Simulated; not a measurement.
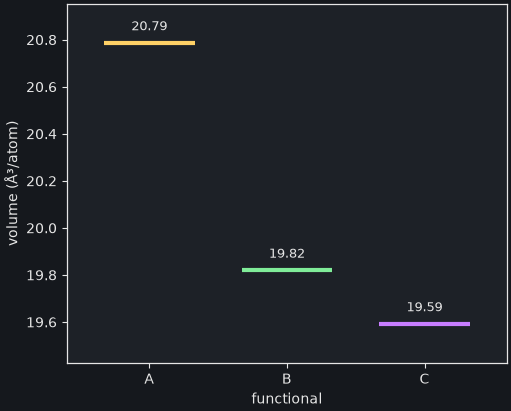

Plotted: volume by functional for SrPd₂, space group Fd-3m (No. 227). The labels are replaced by letters. In alphabetical order the cases are: PBE; PBE+D3(BJ); PBEsol.

Cell as given: a = 5.534 Å, b = 5.534 Å, c = 5.534 Å, α = 60.00°, β = 60.00°, γ = 60.00°; 6 atoms.

How it was computed, with an electronic-structure code: volume and cell lengths of one structure relaxed by several density functionals; plane waves with PAW datasets, Γ-centred k mesh. All runs: no spin polarisation.

- occupations: Gaussian
- smearing width: 0.1 eV

The space group named is that of the starting cell.

> Which letter stands for which functional?

A: PBE (20.8 Å³/atom); B: PBE+D3(BJ) (19.8 Å³/atom); C: PBEsol (19.6 Å³/atom).

Run times: 3 of the runs behind this (inputs of 6 atoms) took 59 to 66 s of wall time each, on one thread of Arm Neoverse V1. The hosts were shared, so the times are rough. The program was a development build.
